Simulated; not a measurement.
## What a change does: single-point calculation on Al$_{3}$Cu

System: Al$_{3}$Cu (Amm2, 4 atoms in the cell).
Method of run 1: DFT PBE, scalar-relativistic, plane waves, PAW, PAW set soft_1, no spin polarisation.

The structure derives from a Materials Project entry. Text and figures count atoms from 1; the logs count them from 0 in places.

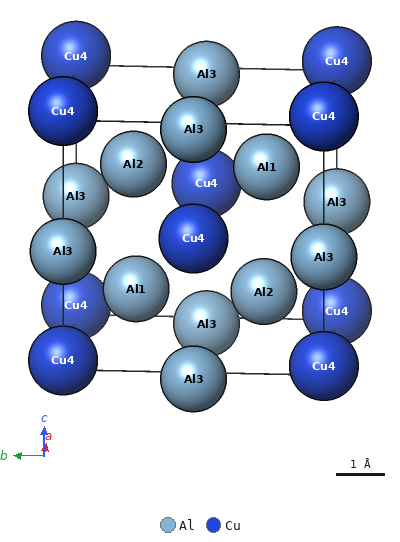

Fig. 1: The input geometry (spheres-only view of the cell 2 times as large as that of the calculation, set on its symmetry axes, seen at an oblique angle; atoms are numbered from 1 in the order of the input). An atom can appear more than once, as a periodic image.

### Input file, run 1
```yaml
crystal:
  lattice:
    - [3.9286137659, 0.0, 0.0]
    - [0.0, 3.9286137659, 0.0]
    - [0.0, 0.0, 3.9286137659]
  atoms:
    - { symbol: Al, position: [-0.035867762, 0.4742310366, 0.5] }
    - { symbol: Al, position: [0.4742310366, -0.035867762, 0.5] }
    - { symbol: Al, position: [0.4742310366, 0.4742310366, 0.0] }
    - { symbol: Cu, position: [0.0371123273, 0.0371123273, 0.0] }
basis:
  ecutwfc: 520.0
kpoints:
  mp_grid: { grid: [10, 10, 10] }
hamiltonian:
  xc: pbe
  pseudopotentials: { kind: paw, paw: { folder: soft_1 } }
scf:
  occupations: { method: gaussian, width: 0.15 }
output:
  forces: true
  stress: true
  eigenvalues: true
```

Command:
```bash
dft run input.yaml --threads 2 --pin off --max-ram 4096MiB --backend cpu --events-out ev --progress --plain --runs-dir out
```

Hardware: 2 threads of Arm Neoverse N1, 98 GiB of memory available, shared host.

### Output, shortened to warnings, some set-up lines, iterations and results (run 1)
```
Basis set: ecut = 520 eV, 1647 PW (Γ), exchange–correlation on 60×60×60 points (8 copies of the dense FFT grid, shifted against one another)
Symmetry: 4 space group operations
k-points: 186 of 1000 (time reversal used)
Initial density: superposition of atomic densities (chi_scale 0.1, normalization cell, long waves kept (reshape's long-wave potential 0.00 eV rms))
[...]
SCF iter   1: F=—  HF=-8242.410333 eV  |F-HF|=—  |Δ(HF+E_count)|=         —  Δρ=3.85e-1  dr2=7.03e1  ethr=3.10e-3  ⟨swp⟩=6.0  Hψ=17444  notcnv=0
SCF iter   2: F=—  HF=-8239.102649 eV  |F-HF|=—  |Δ(HF+E_count)|=    3.31e0  Δρ=1.62e-1  dr2=1.44e1  ethr=3.10e-3  ⟨swp⟩=2.0  Hψ=7998  notcnv=0
SCF iter   3: F=—  HF=-8238.098611 eV  |F-HF|=—  |Δ(HF+E_count)|=    1.00e0  Δρ=7.09e-2  dr2=3.12e0  ethr=3.10e-3  ⟨swp⟩=2.3  Hψ=5909  notcnv=0  defer=13
SCF iter   4: F=—  HF=-8237.820221 eV  |F-HF|=—  |Δ(HF+E_count)|=   2.78e-1  Δρ=2.97e-2  dr2=5.95e-1  ethr=3.10e-3  ⟨swp⟩=2.1  Hψ=5168  notcnv=0  defer=17
SCF iter   5: F=—  HF=-8237.729863 eV  |F-HF|=—  |Δ(HF+E_count)|=   9.04e-2  Δρ=7.02e-3  dr2=2.46e-2  ethr=2.13e-3  ⟨swp⟩=2.1  Hψ=5366  notcnv=0  defer=20
SCF iter   6: F=—  HF=-8237.730035 eV  |F-HF|=—  |Δ(HF+E_count)|=   1.71e-4  Δρ=2.10e-3  dr2=3.07e-3  ethr=8.78e-5  ⟨swp⟩=1.2  Hψ=4050  notcnv=0  defer=20
SCF iter   7: F=—  HF=-8237.729446 eV  |F-HF|=—  |Δ(HF+E_count)|=   5.88e-4  Δρ=1.32e-3  dr2=7.93e-4  ethr=1.10e-5  ⟨swp⟩=2.1  Hψ=5091  notcnv=0  defer=20
SCF iter   8: F=—  HF=-8237.729366 eV  |F-HF|=—  |Δ(HF+E_count)|=   7.97e-5  Δρ=4.85e-4  dr2=1.16e-4  ethr=2.83e-6  ⟨swp⟩=1.0  Hψ=3327  notcnv=0  defer=20
SCF iter   9: F=—  HF=-8237.729353 eV  |F-HF|=—  |Δ(HF+E_count)|=   1.37e-5  Δρ=1.48e-4  dr2=1.11e-5  ethr=4.15e-7  ⟨swp⟩=1.0  Hψ=3334  notcnv=0  defer=20
SCF iter  10: F=—  HF=-8237.729339 eV  |F-HF|=—  |Δ(HF+E_count)|=   1.37e-5  Δρ=2.30e-5  dr2=2.59e-7  ethr=3.97e-8  ⟨swp⟩=2.3  Hψ=4645  notcnv=0  defer=20
SCF iter  11: F=-8237.729339 eV  HF=-8237.729339 eV  |F-HF|=8.91e-11  |Δ(HF+E_count)|=   3.48e-8  Δρ=6.23e-7  dr2=2.40e-10  ethr=3.57e-10  ⟨swp⟩=5.1  Hψ=12497  notcnv=0
SCF 1 converged in 11 iterations: F = -8237.729339 eV  dr2 = 2.40e-10
SCF converged after 11 iterations
Free energy (F): -8237.729339 eV
Harris-Foulkes:  -8237.729339 eV  (|F-HF|=8.91e-11)
Internal energy: -8237.714637 eV  (E = F + TS)
E sigma→0 (E₀):  -8237.721988 eV
Entropy (-TS):   -0.014703 eV (-3.676 meV/atom)
Fermi energy:    9.823290 eV
--- Per-component energies (eV) ---
  E_band       = -459.128109
  E_kinetic    = 330.779105
  E_local      = -6521.949926  (includes V_loc(G=0)·N_el)
  E_nonlocal   = 919.533185
  E_hartree    = 2871.206640
  E_xc         = -182.693699
  E_vxc        = -177.422503  (∫ρ·V_xc dr)
  E_paw        = -3223.492552  (= ΣΔE_a)
  E_vpaw       = -752.481021  (= ΣTr[D̂ρ^β])
  E_aug_tail   = 0.000358  (compensation charges beyond the density's cutoff)
  E_ewald      = -2431.097747
  E_smearing   = -0.014703  (= −TS)
  E_closure    = 0.000000  (closes the sum)
  Σ components = -8237.729339   (vs F -8237.729339, Δ=0.00e0)
--- Forces (eV/Å), atoms counted from 1 ---
  atom   1  Al     0.16719973     0.11709624     0.00000000
  atom   2  Al     0.11709624     0.16719973     0.00000000
  atom   3  Al     0.31333257     0.31333257     0.00000000
  atom   4  Cu    -0.59764049    -0.59764049     0.00000000
  max |Σ_I F_I| component: 1.19e-5 eV/Å
--- Stress (GPa, compression-positive) ---
        2.552415       1.829131       0.000000
        1.829131       2.552415       0.000000
        0.000000       0.000000       1.566724
  P = ⅓ Tr σ = 2.2239 GPa (22.239 kbar)
```

For run 2 the input was changed thus:
```diff
-    - { symbol: Al, position: [-0.035867762, 0.4742310366, 0.5] }
-    - { symbol: Al, position: [0.4742310366, -0.035867762, 0.5] }
-    - { symbol: Al, position: [0.4742310366, 0.4742310366, 0.0] }
-    - { symbol: Cu, position: [0.0371123273, 0.0371123273, 0.0] }
+    - { symbol: Al, position: [-0.0239118413, 0.4914103455, 0.5] }
+    - { symbol: Al, position: [0.4828206911, -0.0119559207, 0.5] }
+    - { symbol: Al, position: [0.4828206911, 0.4914103455, 0.0] }
+    - { symbol: Cu, position: [0.0247415515, 0.0123707758, 0.0] }
```

How does run 2 compare with run 1?

With the same functional and potentials, run 2 lies 24.9 meV per atom lower. The pressure goes from 2.22 to 0.60 GPa. The largest force goes from 0.845 to 0.339 eV/Å. The number of SCF iterations is the same. The irreducible k-points go from 186 to 312. On the same kind of shared host run 2 took about 1.7 times as long.

### Output, shortened to warnings, some set-up lines, iterations and results (run 2)
```
Basis set: ecut = 520 eV, 1647 PW (Γ), exchange–correlation on 60×60×60 points (8 copies of the dense FFT grid, shifted against one another)
Symmetry: 2 space group operations
k-points: 312 of 1000 (time reversal used)
Initial density: superposition of atomic densities (chi_scale 0.1, normalization cell, long waves kept (reshape's long-wave potential 0.00 eV rms))
[...]
SCF iter   1: F=—  HF=-8242.555908 eV  |F-HF|=—  |Δ(HF+E_count)|=         —  Δρ=3.94e-1  dr2=7.39e1  ethr=3.10e-3  ⟨swp⟩=5.9  Hψ=28864  notcnv=0
SCF iter   2: F=—  HF=-8239.186690 eV  |F-HF|=—  |Δ(HF+E_count)|=    3.37e0  Δρ=1.63e-1  dr2=1.47e1  ethr=3.10e-3  ⟨swp⟩=2.0  Hψ=13418  notcnv=0
SCF iter   3: F=—  HF=-8238.198181 eV  |F-HF|=—  |Δ(HF+E_count)|=   9.89e-1  Δρ=7.15e-2  dr2=3.19e0  ethr=3.10e-3  ⟨swp⟩=2.1  Hψ=9536  notcnv=0  defer=20
SCF iter   4: F=—  HF=-8237.922082 eV  |F-HF|=—  |Δ(HF+E_count)|=   2.76e-1  Δρ=3.04e-2  dr2=6.21e-1  ethr=3.10e-3  ⟨swp⟩=2.1  Hψ=8626  notcnv=0  defer=29
SCF iter   5: F=—  HF=-8237.829414 eV  |F-HF|=—  |Δ(HF+E_count)|=   9.27e-2  Δρ=7.95e-3  dr2=3.17e-2  ethr=2.22e-3  ⟨swp⟩=2.1  Hψ=8926  notcnv=0  defer=31
SCF iter   6: F=—  HF=-8237.829818 eV  |F-HF|=—  |Δ(HF+E_count)|=   4.04e-4  Δρ=2.90e-3  dr2=5.49e-3  ethr=1.13e-4  ⟨swp⟩=1.1  Hψ=6406  notcnv=0  defer=31
SCF iter   7: F=—  HF=-8237.828852 eV  |F-HF|=—  |Δ(HF+E_count)|=   9.66e-4  Δρ=1.39e-3  dr2=9.03e-4  ethr=1.96e-5  ⟨swp⟩=2.1  Hψ=8329  notcnv=0  defer=31
SCF iter   8: F=—  HF=-8237.828758 eV  |F-HF|=—  |Δ(HF+E_count)|=   9.45e-5  Δρ=4.39e-4  dr2=9.70e-5  ethr=3.22e-6  ⟨swp⟩=1.0  Hψ=5585  notcnv=0  defer=31
SCF iter   9: F=—  HF=-8237.828746 eV  |F-HF|=—  |Δ(HF+E_count)|=   1.17e-5  Δρ=1.52e-4  dr2=1.15e-5  ethr=3.46e-7  ⟨swp⟩=1.0  Hψ=5613  notcnv=0  defer=31
SCF iter  10: F=—  HF=-8237.828745 eV  |F-HF|=—  |Δ(HF+E_count)|=   1.46e-6  Δρ=1.85e-5  dr2=1.66e-7  ethr=4.10e-8  ⟨swp⟩=2.2  Hψ=7590  notcnv=0  defer=31
SCF iter  11: F=-8237.828745 eV  HF=-8237.828745 eV  |F-HF|=7.64e-11  |Δ(HF+E_count)|=   2.21e-8  Δρ=5.27e-7  dr2=1.90e-10  ethr=3.57e-10  ⟨swp⟩=5.4  Hψ=22510  notcnv=0
SCF 1 converged in 11 iterations: F = -8237.828745 eV  dr2 = 1.90e-10
SCF converged after 11 iterations
Free energy (F): -8237.828745 eV
Harris-Foulkes:  -8237.828745 eV  (|F-HF|=7.64e-11)
Internal energy: -8237.816824 eV  (E = F + TS)
E sigma→0 (E₀):  -8237.822784 eV
Entropy (-TS):   -0.011921 eV (-2.980 meV/atom)
Fermi energy:    9.855910 eV
--- Per-component energies (eV) ---
  E_band       = -456.947345
  E_kinetic    = 329.851387
  E_local      = -6510.381930  (includes V_loc(G=0)·N_el)
  E_nonlocal   = 919.567039
  E_hartree    = 2866.663748
  E_xc         = -182.416495
  E_vxc        = -177.066053  (∫ρ·V_xc dr)
  E_paw        = -3223.362029  (= ΣΔE_a)
  E_vpaw       = -752.245447  (= ΣTr[D̂ρ^β])
  E_aug_tail   = 0.000357  (compensation charges beyond the density's cutoff)
  E_ewald      = -2437.738902
  E_smearing   = -0.011921  (= −TS)
  E_closure    = -0.000000  (closes the sum)
  Σ components = -8237.828745   (vs F -8237.828745, Δ=0.00e0)
--- Forces (eV/Å), atoms counted from 1 ---
  atom   1  Al     0.11574267     0.03787195     0.00000000
  atom   2  Al     0.08531532     0.05458452     0.00000000
  atom   3  Al     0.09907924     0.06504610     0.00000000
  atom   4  Cu    -0.30014558    -0.15750725     0.00000000
  max |Σ_I F_I| component: 8.35e-6 eV/Å
--- Stress (GPa, compression-positive) ---
        0.805887       0.373676       0.000000
        0.373676       0.547577       0.000000
        0.000000       0.000000       0.448222
  P = ⅓ Tr σ = 0.6006 GPa (6.006 kbar)
```

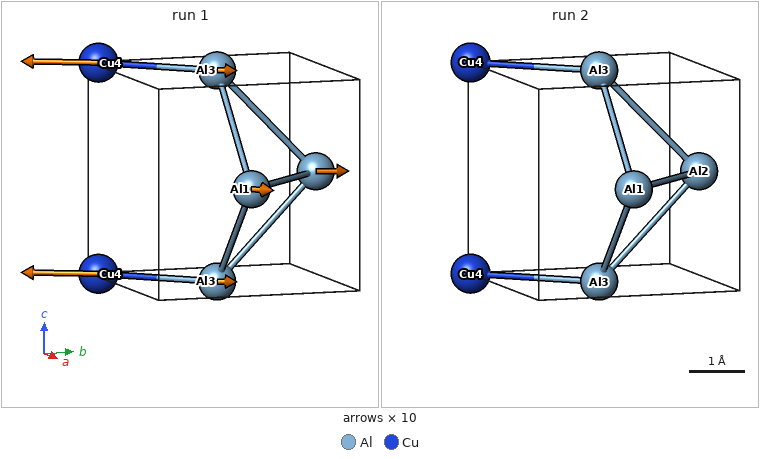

Fig. 2: The two input geometries at one scale (ball-and-stick view of the cell of the calculation, seen slightly off an axis). The orange arrows on the first give the shifts of the atoms relative to the cell, with their mean removed, magnified 10 times. Cu4 moves most: 0.15 Å. Largest moves by element: Cu 0.15 Å, Al 0.06 Å. (The mean shift of all atoms is removed.) The cell stays as it was. Among the contacts that change: Al3–Cu4 2.429 → 2.604 Å, Al1–Cu4 2.972 → 2.843 Å, Al2–Cu4 2.972 → 2.898 Å, Al1–Al2 2.722 → 2.750 Å.

### The two runs side by side

| quantity | run 1 | run 2 |
| --- | --- | --- |
| outcome | converged | converged |
| free energy per atom (eV) | −2059.4323 | −2059.4572 |
| energy per atom, smearing taken to zero (eV) | −2059.4305 | −2059.4557 |
| gap on the mesh (eV) | 0.00 | 0.00 |
| pressure (GPa) | 2.22 | 0.60 |
| largest force (eV/Å) | 0.845 | 0.339 |
| SCF iterations | 11 | 11 |
| irreducible k-points | 186 | 312 |
| plane waves at Γ | 1647 | 1647 |
| wall time (shared host) | 28 s | 48 s |
